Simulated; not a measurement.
**Ta$_{16}$Cu: a failed or faulty run and its cure**

System: Ta$_{16}$Cu (slab, 17 atoms in the cell).
Method of run 1: DFT, PBE, dispersion d3bj, plane waves, PAW, PAW set soft_1.

The structure derives from an entry of the Crystallography Open Database. Text and figures count atoms from 1; the logs count them from 0 in places.

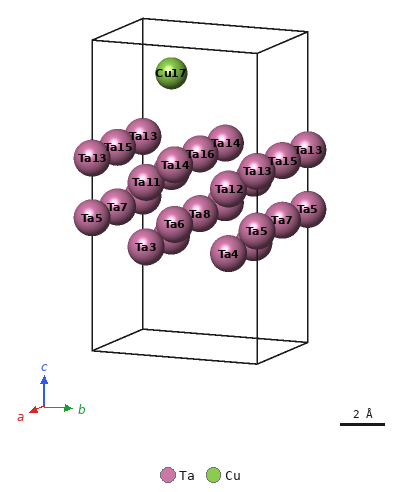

The structure as given in the input (spheres-only view of the cell of the calculation, with the vacuum cut short, seen slightly off an axis; atoms are numbered from 1 in the order of the input). An atom can appear more than once, as a periodic image.

**The input, run 1**
```yaml
crystal:
  lattice:
    - [5.9135916901, 0.0, 0.0]
    - [0.0, 8.3630815705, 0.0]
    - [0.0, 0.0, 21.7003937749]
  atoms:
    - { symbol: Xx, position: [0.25, 0.25, 0.1843284524] }
    - { symbol: Ta, position: [0.25, 0.75, 0.1843284524] }
    - { symbol: Ta, position: [0.75, 0.25, 0.1843284524] }
    - { symbol: Ta, position: [0.75, 0.75, 0.1843284524] }
    - { symbol: Ta, position: [0.0, 0.0, 0.2524561526] }
    - { symbol: Ta, position: [0.0, 0.5, 0.2524561526] }
    - { symbol: Ta, position: [0.5, 0.0, 0.2524561526] }
    - { symbol: Ta, position: [0.5, 0.5, 0.2524561526] }
    - { symbol: Ta, position: [0.25, 0.25, 0.3251064969] }
    - { symbol: Ta, position: [0.25, 0.75, 0.3251064969] }
    - { symbol: Ta, position: [0.75, 0.25, 0.3251064969] }
    - { symbol: Ta, position: [0.75, 0.75, 0.3251064969] }
    - { symbol: Ta, position: [0.0, 0.0, 0.3824996846] }
    - { symbol: Ta, position: [0.0, 0.5, 0.3824996846] }
    - { symbol: Ta, position: [0.5, 0.0, 0.3824996846] }
    - { symbol: Ta, position: [0.5, 0.5, 0.3824996846] }
    - { symbol: Cu, position: [0.25, 0.25, 0.5391788691] }
basis:
  ecutwfc: 420
kpoints:
  mp_grid: { grid: [5, 4, 1] }
hamiltonian:
  xc: pbe
  pseudopotentials: { kind: paw, paw: { folder: soft_1 } }
  dispersion: d3bj
scf:
  occupations: { method: gaussian, width: 0.1 }
  max_iter: 60
output:
  forces: true
  eigenvalues: true
efield:
  axis: 3
  dipole_correction: true
  ramp_width: 0.04
```

Launched with:
```bash
dft run input.yaml --threads 4 --pin off --max-ram 12288MiB --backend cpu --events-out ev --progress --plain --runs-dir out
```

Hardware: 4 threads of Intel Xeon (Granite Rapids), 32 GiB of memory available, shared host.

**Output (run 1)**
```
Error: YAML parse error: error: line 7 column 17: `Xx` is not an element symbol (H … Og, case-exact)
 --> <input>:7:17
  |
5 |     - [0.0, 0.0, 21.7003937749]
6 |   atoms:
7 |     - { symbol: Xx, position: [0.25, 0.25, 0.1843284524] }
  |                 ^ `Xx` is not an element symbol (H … Og, case-exact)
8 |     - { symbol: Ta, position: [0.25, 0.75, 0.1843284524] }
9 |     - { symbol: Ta, position: [0.75, 0.25, 0.1843284524] }
  |
```

Q: What went wrong, and how is the input to be mended?

A: This input holds a deliberate fault: an unknown element (`crystal.atoms[0].symbol`). The program refused the input: “YAML parse error: error: line 7 column 17: `Xx` is not an element symbol (H … Og, case-exact) --> <input>:7:17 | 5 | - [0.0, 0.0, 21.7003937749] 6 | atoms: 7 | - { symbol: Xx, position: [0.25, 0.25, 0.1843284524] } | ^ `Xx` is not an element symbol (H … Og, case-exact) 8 | - { symbol: Ta, position: [0.25, 0.75, …”

A run of the same system that converges differs from this input as follows (lines with − go, lines with + come):
```diff
-    - { symbol: Xx, position: [0.25, 0.25, 0.1843284524] }
+    - { symbol: Ta, position: [0.25, 0.25, 0.1843284524] }
-  max_iter: 60
```

**Output, shortened to warnings, some set-up lines, iterations and results (run 2)**
```
Basis set: ecut = 420 eV, 20913 PW (Γ), exchange–correlation on 80×120×300 points (8 copies of the dense FFT grid, shifted against one another)
Symmetry: 4 space group operations
k-points: 9 of 20
Initial density: superposition of atomic densities (neutral atoms: chi_scale 0, normalization atom)
[...]
SCF iter   1: F=—  HF=-165572.516190 eV  |F-HF|=—  |Δ(HF+E_count)|=         —  Δρ=3.09e-1  dr2=1.89e3  ethr=3.10e-3  p=0.000 e·Å  D=4.10e-7 V/Å  ΔV_dip=-0.00 eV  …
SCF iter   2: F=—  HF=-168654.057801 eV  |F-HF|=—  |Δ(HF+E_count)|=    3.08e3  Δρ=5.97e-1  dr2=4.03e4  ethr=3.10e-3  p=7.767 e·Å  D=1.31e0 V/Å  ΔV_dip=-28.42 eV  …
SCF iter   3: F=—  HF=-165736.561364 eV  |F-HF|=—  |Δ(HF+E_count)|=    2.92e3  Δρ=1.79e-1  dr2=3.79e3  ethr=3.10e-3  p=-2.627 e·Å  D=-4.43e-1 V/Å  ΔV_dip=9.61 eV  …
SCF iter   4: F=—  HF=-165665.973277 eV  |F-HF|=—  |Δ(HF+E_count)|=    7.06e1  Δρ=1.51e-1  dr2=1.94e2  ethr=3.10e-3  p=-10.583 e·Å  D=-1.78e0 V/Å  ΔV_dip=38.72 eV  …
SCF iter   5: F=—  HF=-165602.294824 eV  |F-HF|=—  |Δ(HF+E_count)|=    6.37e1  Δρ=1.21e-1  dr2=1.37e2  ethr=3.10e-3  p=-7.318 e·Å  D=-1.23e0 V/Å  ΔV_dip=26.78 eV  …
[... 32 lines ...]
SCF iter  38: F=—  HF=-165541.433455 eV  |F-HF|=—  |Δ(HF+E_count)|=   1.81e-5  Δρ=1.52e-4  dr2=5.26e-4  ethr=3.31e-7  p=-0.186 e·Å  D=-3.14e-2 V/Å  ΔV_dip=0.68 eV  …
SCF iter  39: F=—  HF=-165541.433423 eV  |F-HF|=—  |Δ(HF+E_count)|=   3.17e-5  Δρ=2.05e-5  dr2=1.09e-5  ethr=2.32e-7  p=-0.186 e·Å  D=-3.13e-2 V/Å  ΔV_dip=0.68 eV  …
SCF iter  40: F=—  HF=-165541.433094 eV  |F-HF|=—  |Δ(HF+E_count)|=   3.29e-4  Δρ=4.24e-6  dr2=2.60e-7  ethr=4.78e-9  p=-0.186 e·Å  D=-3.14e-2 V/Å  ΔV_dip=0.68 eV  …
SCF iter  41: F=-165541.433094 eV  HF=-165541.433095 eV  |F-HF|=8.07e-8  |Δ(HF+E_count)|=   4.40e-8  Δρ=2.99e-6  dr2=8.97e-8  ethr=4.41e-11  p=-0.186 e·Å  D=-3.14e-2 V/Å  …
SCF 1 converged in 41 iterations: F = -165541.433094 eV  dr2 = 8.97e-8
SCF converged after 41 iterations
Free energy (F): -165541.433094 eV
Harris-Foulkes:  -165541.433095 eV  (|F-HF|=8.07e-8)
Internal energy: -165541.320603 eV  (E = F + TS)
E sigma→0 (E₀):  -165541.376849 eV
Entropy (-TS):   -0.112491 eV (-6.617 meV/atom)
Fermi energy:    2.472284 eV
Dipole field:    D = -0.031397 V/Å  (p = -0.186216 e·Å, saw-weighted, corrected)
Work function:   Φ+ = 4.3612 eV   Φ− = 3.6798 eV
Levels:          The Fermi level and band energies are counted from a zero that moves with the ramp; work functions are not
--- Per-component energies (eV) ---
  E_band       = -5706.201212
  E_kinetic    = 6507.547161
  E_local      = -168733.551297  (includes V_loc(G=0)·N_el)
  E_nonlocal   = 735.423573
  E_hartree    = 80995.348619
  E_xc         = -5174.368145
  E_vxc        = -3780.468133  (∫ρ·V_xc dr)
  E_paw        = -134702.587712  (= ΣΔE_a)
  E_vpaw       = -2417.423630  (= ΣTr[D̂ρ^β])
  E_aug_tail   = 0.002482  (compensation charges beyond the density's cutoff)
  E_efield     = 0.002923  (sawtooth field / dipole correction)
  E_vefield    = -8.419099  (∫n·V_field dr)
  E_ewald      = 54837.050222
  E_disp       = -6.188429  (pairwise vdW)
  E_smearing   = -0.112491  (= −TS)
  E_closure    = 0.000000  (closes the sum)
  Σ components = -165541.433094   (vs F -165541.433094, Δ=0.00e0)
--- Forces (eV/Å), atoms counted from 1 ---
  atom   1  Ta     0.00000000     0.00000000     1.51057271
  atom   2  Ta     0.00000000     0.00000000     1.48832112
  atom   3  Ta     0.00000000     0.00000000     1.50926389
  atom   4  Ta     0.00000000     0.00000000     1.55505369
  atom   5  Ta    -0.00108884    -0.00501604    -1.61266944
  atom   6  Ta    -0.00108884     0.00501604    -1.61266944
  atom   7  Ta     0.00108884    -0.00501604    -1.61266944
  atom   8  Ta     0.00108884     0.00501604    -1.61266944
  atom   9  Ta     0.00000000     0.00000000    -0.01321632
  atom  10  Ta     0.00000000     0.00000000    -0.05914393
  atom  11  Ta     0.00000000     0.00000000    -0.07514031
  atom  12  Ta     0.00000000     0.00000000    -0.05114486
  atom  13  Ta     0.05217568     0.17786373     0.41924954
  atom  14  Ta     0.05217568    -0.17786373     0.41924954
  atom  15  Ta    -0.05217568     0.17786373     0.41924954
  atom  16  Ta    -0.05217568    -0.17786373     0.41924954
  atom  17  Cu     0.00000000     0.00000000    -1.09110676
  max |Σ_I F_I| component: 2.20e-4 eV/Å
```

**The two runs side by side**

```tsv
quantity	run 1	run 2
outcome	refused	converged
free energy per atom (eV)	–	−9737.7314
gap on the mesh (eV)	–	0.00
work function (eV)	–	4.36
largest force (eV/Å)	–	1.613
SCF iterations	–	41
irreducible k-points	–	9
plane waves at Γ	–	20913
```

Notes on run 2: Spin–orbit coupling is left out, which matters for Ta.
